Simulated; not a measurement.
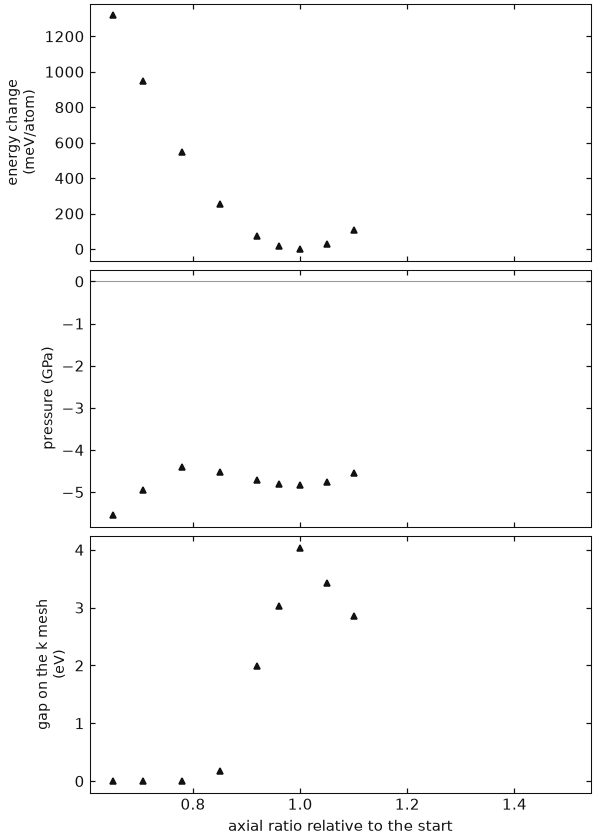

The picture above shows the energy change, pressure and gap on the k mesh against relative axial ratio for C, space group Fd-3m (No. 227).

The given structure:
```xyz
2
Lattice="0.0000 1.7834 1.7834 1.7834 0.0000 1.7834 1.7834 1.7834 0.0000" Properties=species:S:1:pos:R:3 pbc="T T T"
C     1.7834    1.7834    1.7834
C     2.6751    2.6751    2.6751
```

Computed with an electronic-structure code: deformation of a crystal at fixed volume, lengths along the axis scaled against those across it, fractional coordinates fixed, by plane-wave density functional theory with PAW datasets, free energies less that of the undisturbed cell, pressure positive in compression; scalar-relativistic. Level: PBEsol, no spin polarisation.

```json
{"setting": "wave cutoff", "value": "420 eV"}
{"setting": "k mesh", "value": "12×12×12"}
{"setting": "occupations", "value": "Gaussian"}
{"setting": "smearing width", "value": "0.05 eV"}
{"setting": "k shift", "value": "(0, 0, 0) (mesh steps)"}
{"setting": "start", "value": "as given"}
{"setting": "path", "value": "tetragonal"}
{"setting": "axis direction", "value": "(0, 0, 1) (Cartesian unit vector)"}
```

The points at relative axial ratio 1.200, 1.300, 1.414 and 1.500 are left out of the plot. What values does the calculation give there?

```
axial ratio relative to the start  energy change (meV/atom)  pressure (GPa)  gap on the k mesh (eV)
                            1.200                       403          -3.581                   1.753
                            1.300                       869          -1.732                   0.744
                            1.414                      1561           1.382                   0.000
                            1.500                      2109           3.909                   0.000
```

Limits of the calculation: gap closes along the scan on a mesh chosen for the insulator; reference crystal is not relaxed.

Run times: 13 of the runs behind this (PBEsol single point; inputs of 2 atoms) took 0.37 to 1.5 s of wall time each (median 0.66 s), on one thread (processor not recorded). The program was a development build.
